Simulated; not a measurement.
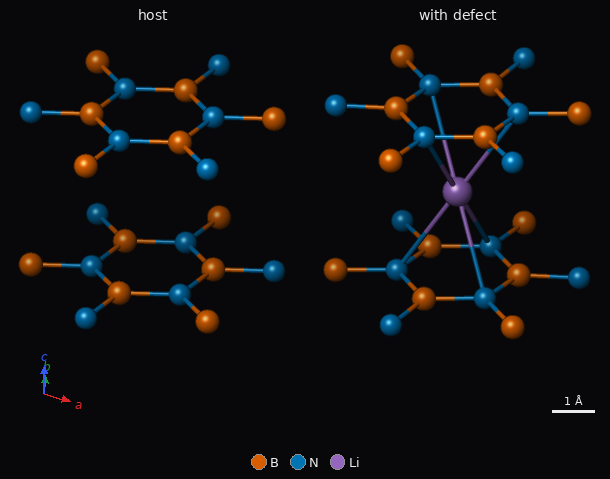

Left: perfect BN. Right: the same region with one point defect, after relaxing the atoms in a supercell of 48 sites. Style: ball-and-stick. Shown: the atoms within 3.8 Å of one point, from a free direction.

Theory: DFT PBE, scalar-relativistic, plane waves, PAW. (plane-wave cutoff 420 eV; k-point mesh 1 × 1 × 1; occupations gaussian; smearing width 0.01 eV; collinear spin) The cell is small and the k-mesh coarse, so the numbers are rough. The axes drawn are those of the host's conventional cell.

Q: Which defect is it?

A: An extra lithium atom is put between the host's atoms (an interstitial).

The charge state of the cell is 0.

Q: What does the relaxation do around it?

A: The Li atom starts with 6 B at 2.54 Å, 6 N at 2.54 Å around its place and ends with 6 N at 2.62 Å, 6 B at 2.67 Å. Of the host's atoms, a nitrogen atom moves furthest from its site, by 0.19 Å. The cell's net moment is 1.00 μB. Relaxing the atoms from the host's sites lowers the energy by 0.16 eV. At a tolerance of 0.02 Å the relaxed supercell has space group P-31m.

Wall time of the runs, where recorded: PBE single point (48 atoms), 1.8 s on 4 threads of Arm Neoverse V1; PBE relaxation (49 atoms), 18 s on 4 threads of Intel Xeon 6975P-C (Granite Rapids). The times give a sense of scale, and aren't a controlled comparison. The machines were shared, so the times are rough. The program was a development build.
